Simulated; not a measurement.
SmAl$_{3}$Pd$_{2}$: single-point calculation (part 1 of 3)

The run: single-point calculation of SmAl$_{3}$Pd$_{2}$ (P6/mmm, 6 atoms in the cell). Method and program: DFT, PBE, paw_fr, spin-orbit coupling, Ueff = 6 eV on Sm f.

The structure derives from an entry of the Crystallography Open Database. The run did not end well. Figures and captions count atoms from 1; the log counts them from 0 in places.

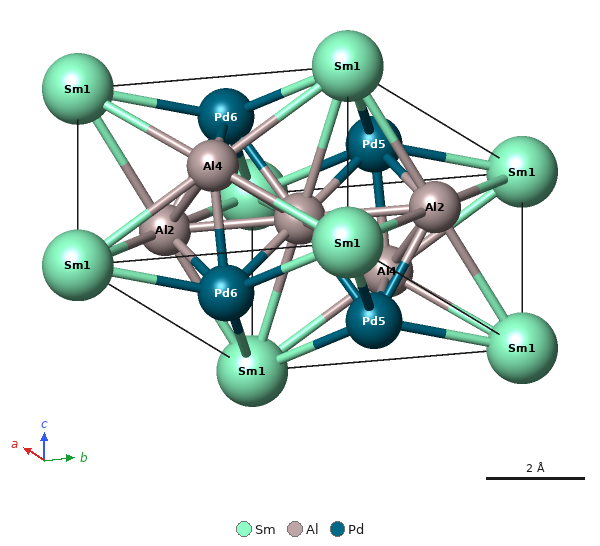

Figure 1. The structure (ball-and-stick view of the cell of the calculation, seen at an oblique angle; atoms are numbered from 1 in the order of the input). An atom can appear more than once, as a periodic image.

Input:
```yaml
crystal:
  lattice:
    - [5.605347927304, -2.886760169796e-11, 0.0]
    - [-2.802673963627, 4.854373702111, 0.0]
    - [0.0, 0.0, 4.1770657453]
  atoms:
    - { symbol: Sm, position: [0.0, 0.0, 0.0], spin: 5.0, spin_axis: [0, 0, 1] }
    - { symbol: Al, position: [0.5, 0.0, 0.5] }
    - { symbol: Al, position: [0.5, 0.5, 0.5] }
    - { symbol: Al, position: [0.0, 0.5, 0.5] }
    - { symbol: Pd, position: [0.3333333333333, 0.6666666666667, 0.0] }
    - { symbol: Pd, position: [0.6666666666667, 0.3333333333333, 0.0] }
basis:
  ecutwfc: 420
  ecutrho_ratio: 4
kpoints:
  mp_grid: { grid: [6, 6, 6] }
hamiltonian:
  xc: pbe
  hubbard: { sites: [{ species: Sm, l: f, u_eff: 6.0 }] }
  pseudopotentials: { kind: paw_fr }
scf:
  occupations: { method: cold, width: 0.001 }
  mixing: { algorithm: anderson, beta: 0.05, ndim: 2 }
output:
  forces: true
  stress: true
magnetization:
  noncollinear: true
  spin_orbit: true
```

Hardware: 4 threads of Arm Neoverse V2, 24 GiB of memory available, shared host.

Run as:
```bash
dft run input.yaml --threads 4 --pin off --max-ram 7168MiB --backend cpu --events-out ev --progress --plain --runs-dir out
```

Log:
```
Warning: output.stress: scf.convergence.dr2_threshold = 1e-7 eV (the SCF's general default) is looser than the 6e-10 eV advised for a printed stress (1e-10 eV for each atom of the cell: 6). What an SCF threshold leaves in a stress goes as its square root, and in the free energy as the threshold itself, and one threshold admits the most on a small cell: of the crystals measured, under no hybrid functional and no lock of the moments, on runs that ended without the residual-converged pass, on stresses that held no estimate of that error, the worst erred by over 100 MPa in a component at 1e-7 eV an atom and by under 5 at 1e-10. Set scf.convergence.dr2_threshold to 6e-10 eV or tighter. The threshold is an SCF's pass mark: one that does not reach it within its budget of iterations ends unconverged, or closes short of it on a stop that the run arms, and scf.convergence.dr2_threshold's page says what that costs each kind of run
Sm: projections on atomic orbitals take those of the free atom [Kr 4d10] 4f6 5s2 5p6 5d0 6s2, of charge +0.00 (hamiltonian.pseudopotentials.projection_atoms); the dataset's partial waves leave at most 1.0e-3 of an orbital's norm unspanned inside its sphere
Al: projections on atomic orbitals take those of the free atom [Ne] 3s2 3p1, of charge +0.00 (hamiltonian.pseudopotentials.projection_atoms); the dataset's partial waves leave at most 2.8e-12 of an orbital's norm unspanned inside its sphere
Pd: projections on atomic orbitals take those of the free atom [Ar 3d10] 4s2 4p6 4d10, of charge +0.00 (hamiltonian.pseudopotentials.projection_atoms); the dataset's partial waves leave at most 8.6e-8 of an orbital's norm unspanned inside its sphere
band count auto-derived: 76, from the close of a first SCF at 74 (N_el = 61.0; filled up to band 61; 74 by the electrons, moments and atoms)
Engine: dft, aarch64-unknown-linux-gnu
Pseudopotentials: kind: paw_fr
Pseudopotential: Sm, paw_fr, valence charge 16, recommended cutoff 420 eV (normal), Sm.paw#standard-fr
Pseudopotential: Al, paw_fr, valence charge 3, recommended cutoff 420 eV (normal), Al.paw#standard-fr
Pseudopotential: Pd, paw_fr, valence charge 18, recommended cutoff 420 eV (normal), Pd.paw#standard-fr
Functional definition: PBE
  parameter kappa = 0.804
  parameter beta = 0.06672455060314922
  exchange = pbe_x(kappa = kappa, mu = beta*pi^2/3)
  correlation = pbe_c(beta = beta)
Crystal: 6 atoms, lattice volume = 113.660 Å³
Basis set: ecut = 420 eV, 2233 PW (Γ), exchange–correlation on 80×80×60 points (8 copies of the dense FFT grid, shifted against one another)
Bands: 74, of which v1, the nominal top of the filled ones, is band 61 counted from 1 (60 counted from 0)
Symmetry: 12 space group operations + 12 with time reversal
Magnetic group: BNS 191.240 (UNI 1470), of the structure as read, at distance tolerance 4.8e-5 Å
k-points: 28 of 216 (time reversal used)
Projection manifold: j_resolved (fully-relativistic pseudo-atomic orbitals)
Non-local potential: Sm, projectors of the file, l = 0: 3, l = 1: 4, l = 2: 4, l = 3: 6
Non-local potential: Al, projectors of the file, l = 0: 2, l = 1: 4, l = 2: 2
Non-local potential: Pd, projectors of the file, l = 0: 2, l = 1: 4, l = 2: 4, l = 3: 2
PAW form: soft (Blöchl's): semilocal exchange-correlation on the pseudo side does not see the compensation charge
PAW one-centre angular grid: Sm, 590 points (default); XC on 64 Gauss nodes
PAW one-centre angular grid: Al, 110 points (default); XC on 64 Gauss nodes
PAW one-centre angular grid: Pd, 590 points (default); XC on 64 Gauss nodes
Initial density: superposition of atomic densities (chi_scale 0.1, normalization cell, long waves kept (reshape's long-wave potential 0.00 eV rms))
Starting moments: Σ|m| = 5 μB on 1 of 6 sites
Initial wavefunctions: pseudopotential atomic-orbital guess
Functional: x = pbe(κ = 0.804, μ = 0.2195149727645171), c = pbe(β = 0.06672455060314922)
```

The run behind this (6 atoms in its input) was stopped at its time limit after 77 s of wall time on 4 threads of Arm Neoverse V2. The machine was shared with other jobs. The program was a development build.
